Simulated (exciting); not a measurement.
# NbC (Niobocarbide) (Fm-3m) in exciting: reference runs

How does NbC (Niobocarbide) come out in PBE? The cell is run as given, then over a range of volumes.

Program: exciting sodium. These are calculated values, not measurements. Logs are shortened: lines on timing, memory, paths and dates and some standing lists are left out, and cuts for length are marked.

## (1) The crystal as given

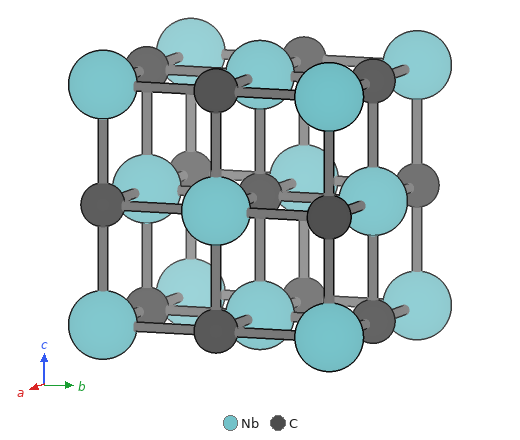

The structure, seen slightly off an axis (niobium teal, carbon dark grey).

## (2) Single point, PBE

Contents of input.xml:

```xml
<input>
  <title>NbC</title>
  <structure speciespath="./" tshift="false">
    <crystal scale="1">
      <basevect>0.000000000000 4.222687511783 4.222687511783</basevect>
      <basevect>4.222687511783 0.000000000000 4.222687511783</basevect>
      <basevect>4.222687511783 4.222687511783 0.000000000000</basevect>
    </crystal>
    <species speciesfile="Nb.xml" rmt="2.3">
      <atom coord="0.000000000000 0.000000000000 0.000000000000"/>
    </species>
    <species speciesfile="C.xml" rmt="1.45">
      <atom coord="0.500000000000 0.500000000000 0.500000000000"/>
    </species>
  </structure>
  <groundstate do="fromscratch" ngridk="10 10 10" rgkmax="7.5" gmaxvr="14" lmaxapw="10" lmaxmat="10" lmaxvr="8" xctype="GGA_PBE" stype="Fermi Dirac" swidth="0.00183747" nempty="14" ValenceRelativity="iora*" epsengy="1e-05" epspot="1e-05" maxscl="60" tforce="true" outputlevel="normal"/>
  <properties>
    <chargedensityplot>
      <plot3d>
        <box grid="16 16 16">
          <origin coord="0 0 0"/>
          <point coord="1 0 0"/>
          <point coord="0 1 0"/>
          <point coord="0 0 1"/>
        </box>
      </plot3d>
    </chargedensityplot>
    <elfplot>
      <plot3d>
        <box grid="16 16 16">
          <origin coord="0 0 0"/>
          <point coord="1 0 0"/>
          <point coord="0 1 0"/>
          <point coord="0 0 1"/>
        </box>
      </plot3d>
    </elfplot>
    <exccplot>
      <plot3d>
        <box grid="16 16 16">
          <origin coord="0 0 0"/>
          <point coord="1 0 0"/>
          <point coord="0 1 0"/>
          <point coord="0 0 1"/>
        </box>
      </plot3d>
    </exccplot>
  </properties>
</input>
```

Potentials or basis: all-electron LAPW+lo, shipped species files, valence relativity iora*.

Launch:

```console
OMP_NUM_THREADS=1 exciting_smp
```

INFO.OUT:

```text
================================================================================
EXCITING SODIUM started
[... 10 lines left out ...]

 Lattice vectors (cartesian) :
      0.0000000000      4.2226875118      4.2226875118
      4.2226875118      0.0000000000      4.2226875118
      4.2226875118      4.2226875118      0.0000000000

 Reciprocal lattice vectors (cartesian) :
     -0.7439794313      0.7439794313      0.7439794313
      0.7439794313     -0.7439794313      0.7439794313
      0.7439794313      0.7439794313     -0.7439794313

 Unit cell volume                           :     150.5902406271
 Brillouin zone volume                      :       1.6471865136

 Species :    1 (Nb)
     parameters loaded from                 :    Nb.xml
     name                                   :    niobium
     nuclear charge                         :     -41.00000000
     electronic charge                      :      41.00000000
     atomic mass                            :  169357.97030000
     muffin-tin radius                      :       2.30000000
     # of radial points in muffin-tin       :     400

     atomic positions (lattice) :
       1 :   0.00000000  0.00000000  0.00000000

 Species :    2 (C)
     parameters loaded from                 :    C.xml
     name                                   :    carbon
     nuclear charge                         :      -6.00000000
     electronic charge                      :       6.00000000
     atomic mass                            :   21894.16673000
     muffin-tin radius                      :       1.45000000
     # of radial points in muffin-tin       :     250

     atomic positions (lattice) :
       1 :   0.50000000  0.50000000  0.50000000

 Total number of atoms per unit cell        :       2

 Spin treatment                             :    spin-unpolarised

 Number of Bravais lattice symmetries       :      48
 Number of crystal symmetries               :      48

 k-point grid                               :      10   10   10
 Total number of k-points                   :      47
 k-point set is reduced with crystal symmetries

 R^MT_min * |G+k|_max (rgkmax)              :       7.50000000
[... 22 lines left out ...]
 Maximum number of plane-waves              :     364
 Total number of local-orbitals             :      17

 Exchange-correlation type                  :      20
     Perdew-Burke-Ernzerhof, Phys. Rev. Lett. 77, 3865 (1996)
     Generalised gradient approximation (GGA)

 Smearing scheme                            :    Fermi-Dirac
 Smearing width                             :       0.00183747

 Using multisecant Broyden potential mixing
[... 16 lines left out ...]
+ SCF iteration number :    1                                                  +
++++++++++++++++++++++++++++++++++++++++++++++++++++++++++++++++++++++++++++++++
 Total energy                               :     -3845.91874387
 _______________________________________________________________
 Fermi energy                               :         0.52219608
 Kinetic energy                             :      4001.11894287
 Coulomb energy                             :     -7722.63319508
 Exchange energy                            :      -122.07007596
 Correlation energy                         :        -2.33441570
[... 531 lines left out ...]
 RMS change in effective potential (target) :  0.384624E-08  ( 0.100000E-04)
 Absolute change in total energy   (target) :  0.227397E-06  ( 0.100000E-04)
 Charge distance                   (target) :  0.950314E-09  ( 0.100000E-04)
 Abs. change in max-nonIBS-force   (target) :   0.00000      ( 0.500000E-04)

++++++++++++++++++++++++++++++++++++++++++++++++++++++++++++++++++++++++++++++++
| Convergency criteria checked for the last 2 iterations                       +
| Convergence targets achieved. Performing final SCF iteration                 +
++++++++++++++++++++++++++++++++++++++++++++++++++++++++++++++++++++++++++++++++
 Total energy                               :     -3858.61863694
 _______________________________________________________________
 Fermi energy                               :         0.53127274
 Kinetic energy                             :      3992.14892315
 Coulomb energy                             :     -7726.25500421
 Exchange energy                            :      -122.15649794
 Correlation energy                         :        -2.35605794

 DOS at Fermi energy (states/Ha/cell)       :         7.44192606

 Electron charges :
     core                                   :        30.00000000
     core leakage                           :         0.00008610
     valence                                :        17.00000000
     interstitial                           :         4.30022768
     charge in muffin-tin spheres :
                  atom     1    Nb          :        38.42809575
                  atom     2     C          :         4.27167657
     total charge in muffin-tins            :        42.69977232
     total charge                           :        47.00000000

++++++++++++++++++++++++++++++++++++++++++++++++++++++++++++++++++++++++++++++++
+ Self-consistent loop stopped                                                 +
++++++++++++++++++++++++++++++++++++++++++++++++++++++++++++++++++++++++++++++++
 STATE.OUT is written

--------------------------------------------------------------------------------
- Writing atomic positions and forces                                          -
--------------------------------------------------------------------------------

 Atomic positions (lattice) :
 atom     1  Nb  :     0.00000000    0.00000000    0.00000000
 atom     2   C  :     0.50000000    0.50000000    0.50000000

 Total atomic forces including IBS (cartesian) :
 atom     1  Nb  :     0.00000000   -0.00000000    0.00000000
 atom     2   C  :    -0.00000000    0.00000000   -0.00000000

 Atomic force components including IBS (cartesian) :
 atom     1  Nb  :    -0.00000000    0.00000000   -0.00000000   HF force
                 :     0.00000000    0.00000000    0.00000000   core correction
                 :     0.00000000    0.00000000    0.00000000   IBS correction
 atom     2   C  :     0.00000000    0.00000000    0.00000000   HF force
                 :    -0.00000000   -0.00000000   -0.00000000   core correction
                 :     0.00000000   -0.00000000   -0.00000000   IBS correction

********************************************************************************
* Groundstate module stopped                                                   *
********************************************************************************

--------------------------------------------------------------------------------
- CAUTION! Warnings have been written in file WARNING.OUT !                    -
--------------------------------------------------------------------------------
================================================================================
| EXCITING SODIUM stopped                                                      =
================================================================================
```

Run time: 2.7 min. Hardware: 1 thread of Arm Neoverse V2, shared host; peak memory 0.12 GiB.

What came out:

```
Free energy                                       : -104998.3649 eV
Band gap on the k mesh                            : none (metal or under the smearing width)
All electrons inside the program's atomic spheres : Nb 38.43; C 4.27 (radii Nb 2.3, C 1.45 bohr)
```

The maps below are laid out on the conventional cell.

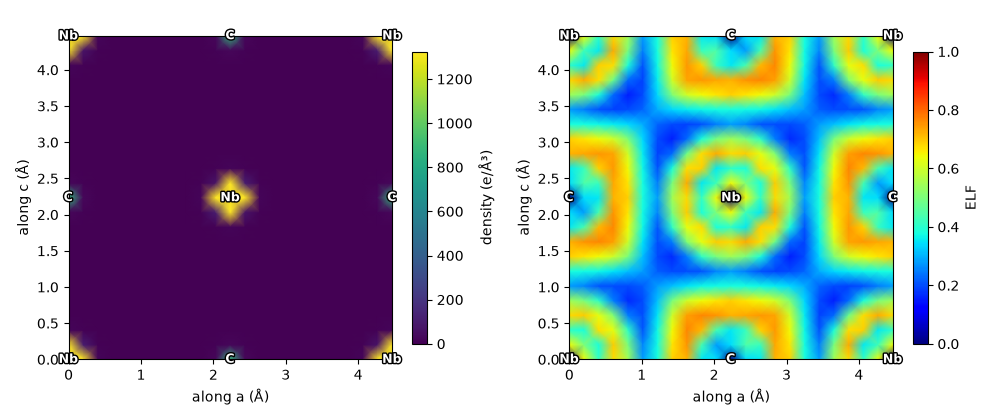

Density (left) and ELF (right) in the ac plane at y = 0.000 (fractional), which holds Nb and C. Only atoms in the plane are labelled; the density scale stops at 1324.57 e/Å³.

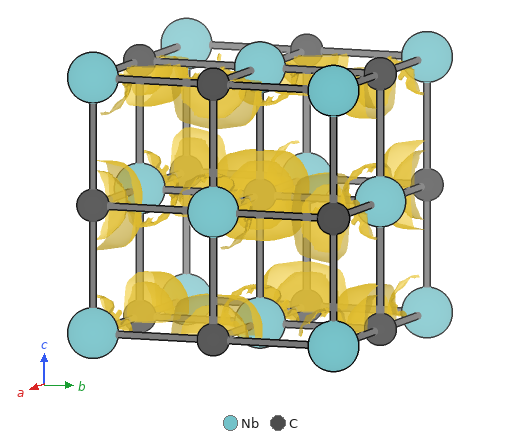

Surface of ELF = 0.71, just under the lower of the main maxima, in one cell; it is cut at the cell's faces.

ELF peaks at 0.77 in the shell around C, 0.7 Å from C.

Caveat: the log's total energy holds no entropy term; the free energy is that total less TS from the occupations.

## (3) Equation of state, PBE, 10.49 Å³/atom (volume scaled by 0.94)

Contents of input.xml:

```xml
<input>
  <title>NbC</title>
  <structure speciespath="./" tshift="false">
    <crystal scale="1">
      <basevect>0.000000000000 4.136486027931 4.136486027931</basevect>
      <basevect>4.136486027931 0.000000000000 4.136486027931</basevect>
      <basevect>4.136486027931 4.136486027931 0.000000000000</basevect>
    </crystal>
    <species speciesfile="Nb.xml" rmt="2.3">
      <atom coord="0.000000000000 0.000000000000 0.000000000000"/>
    </species>
    <species speciesfile="C.xml" rmt="1.45">
      <atom coord="0.500000000000 0.500000000000 0.500000000000"/>
    </species>
  </structure>
  <groundstate do="fromscratch" ngridk="10 10 10" rgkmax="7.5" gmaxvr="14" lmaxapw="10" lmaxmat="10" lmaxvr="8" xctype="GGA_PBE" stype="Fermi Dirac" swidth="0.00183747" nempty="14" ValenceRelativity="iora*" epsengy="1e-05" epspot="1e-05" maxscl="60" outputlevel="normal"/>
</input>
```

Potentials or basis: all-electron LAPW+lo, shipped species files, valence relativity iora*.

Launch:

```console
OMP_NUM_THREADS=1 exciting_smp
```

Wall time 2 min (1 thread of Arm Neoverse V2, shared host); peak memory 0.12 GiB.

It converged, with:

```
Free energy                                       : -104998.2498 eV
Band gap on the k mesh                            : none (metal or under the smearing width)
All electrons inside the program's atomic spheres : Nb 38.54; C 4.32 (radii Nb 2.3, C 1.45 bohr)
```

Caveat: the log's total energy holds no entropy term; the free energy is that total less TS from the occupations.

## (4) Equation of state, PBE, 10.71 Å³/atom (volume scaled by 0.96)

Changes to input.xml since step 3:

```diff
@@ -4,5 +4,5 @@
     <crystal scale="1">
-      <basevect>0.000000000000 4.136486027931 4.136486027931</basevect>
-      <basevect>4.136486027931 0.000000000000 4.136486027931</basevect>
-      <basevect>4.136486027931 4.136486027931 0.000000000000</basevect>
+      <basevect>0.000000000000 4.165617171114 4.165617171114</basevect>
+      <basevect>4.165617171114 0.000000000000 4.165617171114</basevect>
+      <basevect>4.165617171114 4.165617171114 0.000000000000</basevect>
     </crystal>
```

Launch:

```console
OMP_NUM_THREADS=1 exciting_smp
```

It took 2 min on 1 thread of Arm Neoverse V2, shared host; peak memory 0.12 GiB.

The run converged. Its results:

| Property | Result |
| --- | --- |
| Free energy | -104998.3090 eV |
| Band gap on the k mesh | none (metal or under the smearing width) |
| All electrons inside the program's atomic spheres | Nb 38.50; C 4.31 (radii Nb 2.3, C 1.45 bohr) |

Caveat: the log's total energy holds no entropy term; the free energy is that total less TS from the occupations.

## (5) Equation of state, PBE, 10.93 Å³/atom (volume scaled by 0.98)

Changes to input.xml since step 4:

```diff
@@ -4,5 +4,5 @@
     <crystal scale="1">
-      <basevect>0.000000000000 4.165617171114 4.165617171114</basevect>
-      <basevect>4.165617171114 0.000000000000 4.165617171114</basevect>
-      <basevect>4.165617171114 4.165617171114 0.000000000000</basevect>
+      <basevect>0.000000000000 4.194346473297 4.194346473297</basevect>
+      <basevect>4.194346473297 0.000000000000 4.194346473297</basevect>
+      <basevect>4.194346473297 4.194346473297 0.000000000000</basevect>
     </crystal>
```

Launch:

```console
OMP_NUM_THREADS=1 exciting_smp
```

Wall time 2.3 min (1 thread of Arm Neoverse V2, shared host); peak memory 0.12 GiB.

The run converged. Its results:

* Free energy: -104998.3468 eV
* Band gap on the k mesh: none (metal or under the smearing width)
* All electrons inside the program's atomic spheres: Nb 38.46; C 4.29 (radii Nb 2.3, C 1.45 bohr)

Caveat: the log's total energy holds no entropy term; the free energy is that total less TS from the occupations.

## (6) Equation of state, PBE, 11.16 Å³/atom

Changes to input.xml since step 5:

```diff
@@ -4,5 +4,5 @@
     <crystal scale="1">
-      <basevect>0.000000000000 4.194346473297 4.194346473297</basevect>
-      <basevect>4.194346473297 0.000000000000 4.194346473297</basevect>
-      <basevect>4.194346473297 4.194346473297 0.000000000000</basevect>
+      <basevect>0.000000000000 4.222687511783 4.222687511783</basevect>
+      <basevect>4.222687511783 0.000000000000 4.222687511783</basevect>
+      <basevect>4.222687511783 4.222687511783 0.000000000000</basevect>
     </crystal>
```

Potentials or basis: all-electron LAPW+lo, shipped species files, valence relativity iora*.

Launch:

```console
OMP_NUM_THREADS=1 exciting_smp
```

Wall time 2.4 min (1 thread of Arm Neoverse V2, shared host); peak memory 0.12 GiB.

The run converged. Its results:

* Free energy: -104998.3649 eV
* Band gap on the k mesh: none (metal or under the smearing width)
* All electrons inside the program's atomic spheres: Nb 38.43; C 4.27 (radii Nb 2.3, C 1.45 bohr)

Caveat: the log's total energy holds no entropy term; the free energy is that total less TS from the occupations.

## (7) Equation of state, PBE, 11.38 Å³/atom (volume scaled by 1.02)

Changes to input.xml since step 6:

```diff
@@ -4,5 +4,5 @@
     <crystal scale="1">
-      <basevect>0.000000000000 4.222687511783 4.222687511783</basevect>
-      <basevect>4.222687511783 0.000000000000 4.222687511783</basevect>
-      <basevect>4.222687511783 4.222687511783 0.000000000000</basevect>
+      <basevect>0.000000000000 4.250653144646 4.250653144646</basevect>
+      <basevect>4.250653144646 0.000000000000 4.250653144646</basevect>
+      <basevect>4.250653144646 4.250653144646 0.000000000000</basevect>
     </crystal>
```

Launch:

```console
OMP_NUM_THREADS=1 exciting_smp
```

Run time: 3 min. Hardware: 1 thread of Arm Neoverse V2, shared host; peak memory 0.12 GiB.

It converged, with:

```
Free energy                                       : -104998.3654 eV
Band gap on the k mesh                            : none (metal or under the smearing width)
All electrons inside the program's atomic spheres : Nb 38.40; C 4.26 (radii Nb 2.3, C 1.45 bohr)
```

Caveat: the log's total energy holds no entropy term; the free energy is that total less TS from the occupations.

## (8) Equation of state, PBE, 11.60 Å³/atom (volume scaled by 1.04)

Changes to input.xml since step 7:

```diff
@@ -4,5 +4,5 @@
     <crystal scale="1">
-      <basevect>0.000000000000 4.250653144646 4.250653144646</basevect>
-      <basevect>4.250653144646 0.000000000000 4.250653144646</basevect>
-      <basevect>4.250653144646 4.250653144646 0.000000000000</basevect>
+      <basevect>0.000000000000 4.278255561944 4.278255561944</basevect>
+      <basevect>4.278255561944 0.000000000000 4.278255561944</basevect>
+      <basevect>4.278255561944 4.278255561944 0.000000000000</basevect>
     </crystal>
```

Launch:

```console
OMP_NUM_THREADS=1 exciting_smp
```

Run time: 2.6 min. Hardware: 1 thread of Arm Neoverse V2, shared host; peak memory 0.12 GiB.

It converged, with:

```
Free energy                                       : -104998.3504 eV
Band gap on the k mesh                            : none (metal or under the smearing width)
All electrons inside the program's atomic spheres : Nb 38.37; C 4.24 (radii Nb 2.3, C 1.45 bohr)
```

Caveat: the log's total energy holds no entropy term; the free energy is that total less TS from the occupations.

## (9) Equation of state, PBE, 11.83 Å³/atom (volume scaled by 1.06)

Changes to input.xml since step 8:

```diff
@@ -4,5 +4,5 @@
     <crystal scale="1">
-      <basevect>0.000000000000 4.278255561944 4.278255561944</basevect>
-      <basevect>4.278255561944 0.000000000000 4.278255561944</basevect>
-      <basevect>4.278255561944 4.278255561944 0.000000000000</basevect>
+      <basevect>0.000000000000 4.305506332013 4.305506332013</basevect>
+      <basevect>4.305506332013 0.000000000000 4.305506332013</basevect>
+      <basevect>4.305506332013 4.305506332013 0.000000000000</basevect>
     </crystal>
```

Potentials or basis: all-electron LAPW+lo, shipped species files, valence relativity iora*.

Launch:

```console
OMP_NUM_THREADS=1 exciting_smp
```

Wall time 3.1 min (1 thread of Arm Neoverse V2, shared host); peak memory 0.13 GiB.

The run converged. Its results:

* Free energy: -104998.3212 eV
* Band gap on the k mesh: none (metal or under the smearing width)
* All electrons inside the program's atomic spheres: Nb 38.34; C 4.23 (radii Nb 2.3, C 1.45 bohr)

Caveat: the log's total energy holds no entropy term; the free energy is that total less TS from the occupations.

## (10) Equation of state, PBE

No new run: the results of the series are fitted here.

What came out:

```yaml
Equilibrium_volume: 11.28 Å³/atom
Bulk_modulus: 299 GPa
Pressure_derivative_of_the_bulk_modulus: 4.5
```

Energy against volume, from the lowest point:
| volume (Å³/atom) | energy (meV/atom) |
| --- | --- |
| 10.488 | 57.78 |
| 10.711 | 28.18 |
| 10.934 | 9.29 |
| 11.158 | 0.22 |
| 11.381 | 0.00 |
| 11.604 | 7.49 |
| 11.827 | 22.07 |

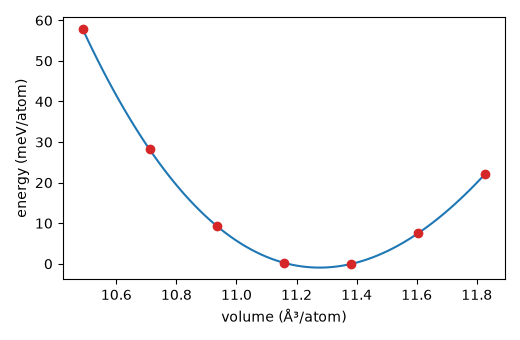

The points and the Birch-Murnaghan fit.
